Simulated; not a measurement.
**Lu$_{2}$CCl$_{2}$: density, localisation and related maps**

```
CELL_PARAMETERS angstrom
3.57763 0.00000 0.00000
-1.78882 3.09832 0.00000
0.00000 0.00000 27.10092
ATOMIC_POSITIONS crystal
Lu 0.00000 0.00000 0.11909
Lu 0.66667 0.33333 0.45242
Lu 0.33333 0.66667 0.78576
Lu 0.66667 0.33333 0.21424
Lu 0.33333 0.66667 0.54758
Lu 0.00000 0.00000 0.88091
C 0.33333 0.66667 0.16667
C 0.00000 0.00000 0.50000
C 0.66667 0.33333 0.83333
Cl 0.66667 0.33333 0.05560
Cl 0.33333 0.66667 0.38893
Cl 0.00000 0.00000 0.72227
Cl 0.00000 0.00000 0.27773
Cl 0.66667 0.33333 0.61107
Cl 0.33333 0.66667 0.94440
```

Space group R-3m; a cell that goes back to a database of computed crystals (as listed there, or changed since), not necessarily the ambient phase; started from the database structure prototype, which need not be the ambient phase.

These are results of an electronic-structure code, DFT, r2SCAN+rVV10, plane waves, PAW, not measurements.

Core electrons are frozen (PAW), and the valence fields are smoothed inside the atomic spheres.

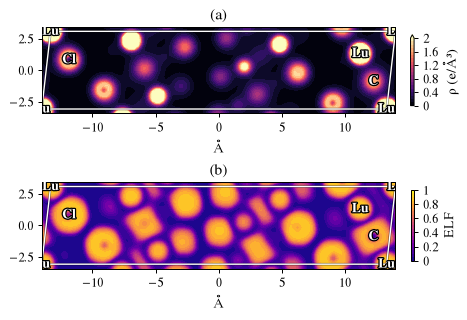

Figure 1. (a) valence charge density (pseudo); (b) ELF on the (111) plane of the conventional cell.

Q: Interpret the plot.

A: The section cuts through Lu, C and Cl sites. Atoms just off the plane (Lu, 0.4 Å away, C, 0.5 Å away and Cl, 0.3 Å away) can leave unmarked features too. Lu–C (2.43 Å): ρ is about 0.38 e/Å³ halfway; the ELF peaks at about 0.80 in the valence shell of C, 0.7 Å from its nucleus, and is about 0.20 at the midpoint (no shared electron pair shows on this line). Lu–Cl (2.69 Å): ρ is about 0.29 e/Å³ halfway; the ELF peaks at about 0.85 in the valence shell of Cl, 0.8 Å from its nucleus, and is about 0.20 at the midpoint (no localised pair shows between them). Between the atoms the lowest density in this plane is 0.007 e/Å³. The features right at Lu lie inside the PAW spheres, where the map follows smoothed inner orbitals and isn't to be read closely.

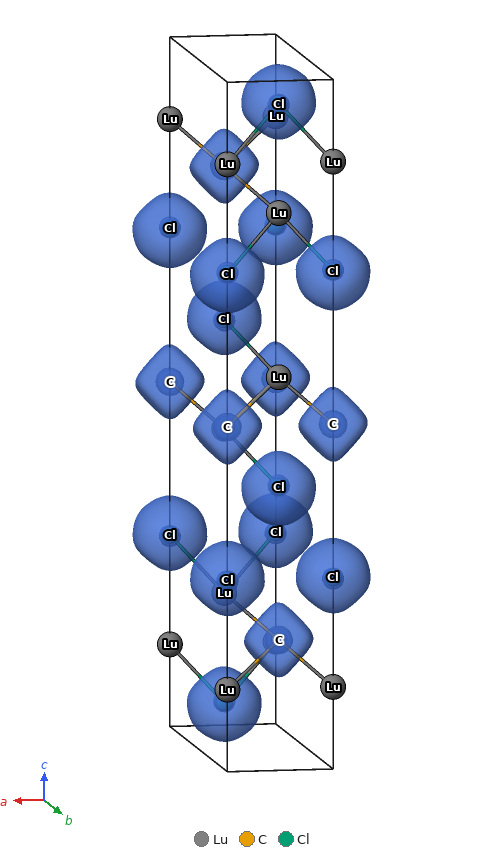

Figure 2. Isosurface of the electron localisation function at 0.65 (blue), seen at an oblique angle. Only the valence region is drawn (cores and ρ < 0.01 e/Å³ removed). Sticks mark near contacts.

Q: Where are the electrons localised?

A: At this value the surface marks out three regions wrapped around C (the valence shell of each) and six regions wrapped around Cl (the valence shell of each), counted in one cell of 15 atoms. Regions shared between cells count once.

Q: Metal or insulator at this level of theory?

A: It is gapped, with a Kohn–Sham gap of 1.2 eV at the computed k-points (the band edges may lie off the mesh, which would make the gap smaller).

Run time: the r2SCAN+rVV10 relaxation behind this (5 atoms in its input) took 53 s (wall time) on 4 threads of Arm Neoverse V2, with a peak memory of 0.94 GiB. The command was `dft run input.yaml --threads 4 --pin off --max-ram 5529MiB --backend cpu --events-out ev --progress --plain --runs-dir out`. The host was shared, so the time is rough. The program was a development build.
